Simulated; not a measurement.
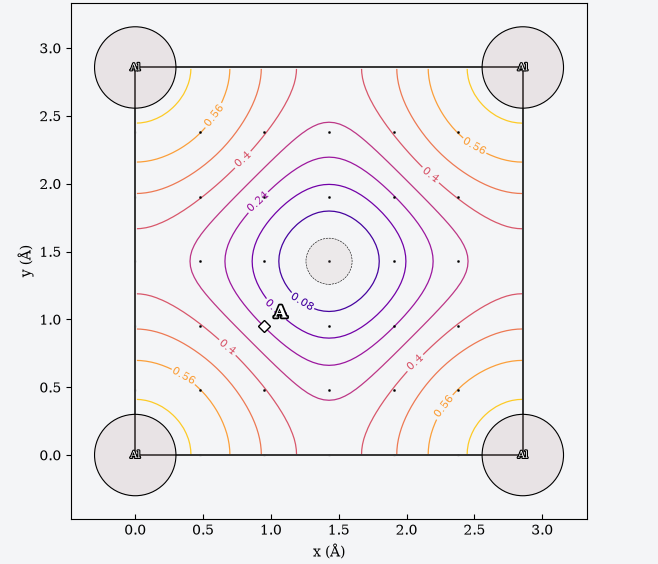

Li on an Al(100) slab cut from the Fm-3m phase, its upper half relaxed before the scan (12 atoms of substrate and one adsorbate in a 2 × 2 cell). Li is moved over the surface cell; relaxed at each place: the height of the adsorbate's atoms; substrate rigid; the origin of the map has the adsorbate above Al9. Places are given modulo a cell vector. The map is drawn in real space over the plane of the surface. The grid has 6 × 6 points; 10 points were computed and 26 follow by symmetry. Places are given in fractions of the 1 × 1 surface cell. All energies are given in eV relative to the lowest grid point. Method: DFT PBE, scalar-relativistic, plane waves, PAW. Settings: cutoff 420 eV, k-mesh 5×5×1, gaussian smearing 0.1 eV, no spin polarisation.

In the figure: contour lines labelled in eV, dots at the grid points, labelled circles for the atoms of the top layer and small ones for the second layer, the outline of one cell of the plane, the point A. Between grid points the surface is interpolated.

Which way does the force act at A, and how strong is it?

Answer. A, at (2/6, 2/6) of the cell vectors, is not a stationary point. The computed force is 0.55 eV/Å in the plane, pointing up and right in the picture (components 0.39 and 0.39 eV/Å).

PAW datasets: the set soft_1.

The run behind this (13 atoms in its input) took 5.3 min of wall time on 4 threads of Arm Neoverse N1. The command was `dft run input.yaml --threads 4 --pin off --max-ram 12288MiB --backend cpu --events-out ev --progress --plain --runs-dir out`. The host was shared, so the time is rough. The program was a development build.
